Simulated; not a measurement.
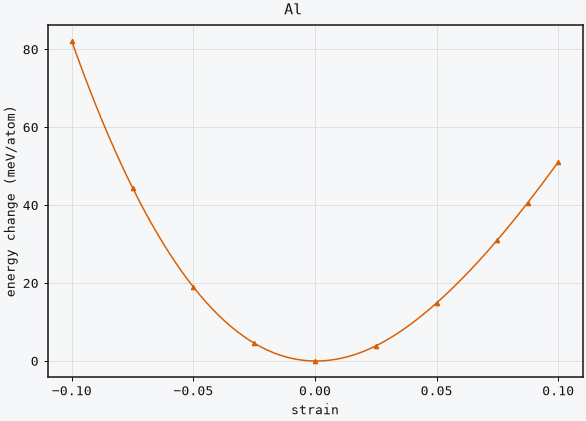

The plot gives the computed energy change against strain for Al, space group Fm-3m (No. 225).

Structure:
```yaml
crystal:
  lattice:
    - [0.00000, 1.99136, 1.99136]
    - [1.99136, 0.00000, 1.99136]
    - [1.99136, 1.99136, 0.00000]
  atoms:
    - { symbol: Al, position: [0.00000, 0.00000, 0.00000] }
```

Computed with an electronic-structure code: homogeneous strain of a crystal along one Voigt pattern with engineering shear, fractional coordinates fixed, by plane-wave density functional theory with PAW datasets, free energies less that of the undisturbed cell, pressure positive in compression; scalar-relativistic. Level: PBE with D3(BJ), no spin polarisation.

```csv
setting,value
wave cutoff,420 eV
k mesh,26×26×26
occupations,Gaussian
smearing width,0.15 eV
k shift,"(0, 0, 0) (mesh steps)"
start,relaxed
strain pattern,"(0, 0, 1, 0, 0, 0) (xx yy zz yz xz xy with engineering shear)"
```

From this curve and the settings, what does the calculation give for the tensile stress summed over the strain pattern and pressure at the same points?

The tensile stress summed over the strain pattern rises from −17.9 GPa at strain −0.1000 to 8.8 GPa at 0.1000, and changes sign near 0.000. The pressure falls from 12.3 GPa at strain −0.1000 to −6.1 GPa at 0.1000, and changes sign near 0.000.

| strain | tensile stress summed over the strain pattern (GPa) | pressure (GPa) |
| --- | --- | --- |
| −0.1000 | −17.9 | 12.3 |
| −0.0750 | −12.8 | 8.5 |
| −0.0500 | −8.0 | 5.2 |
| −0.0250 | −3.8 | 2.4 |
| 0.0000 | 0.0 | 0.0 |
| 0.0250 | 3.2 | −2.0 |
| 0.0500 | 5.6 | −3.6 |
| 0.0750 | 7.4 | −5.0 |
| 0.0875 | 8.1 | −5.6 |
| 0.1000 | 8.8 | −6.1 |

Cost: 10 of the runs behind this (PBE+D3(BJ) single point) took 1.4 to 3.8 s of wall time each (median 2.7 s), on one thread of AMD EPYC 9R45 (Zen 5). Launch command: `dft run input.yaml --threads 1 --pin off --max-ram 2560MiB --backend cpu --events-out ev --progress --plain --runs-dir out`. The hosts were shared, and the program was a development build.
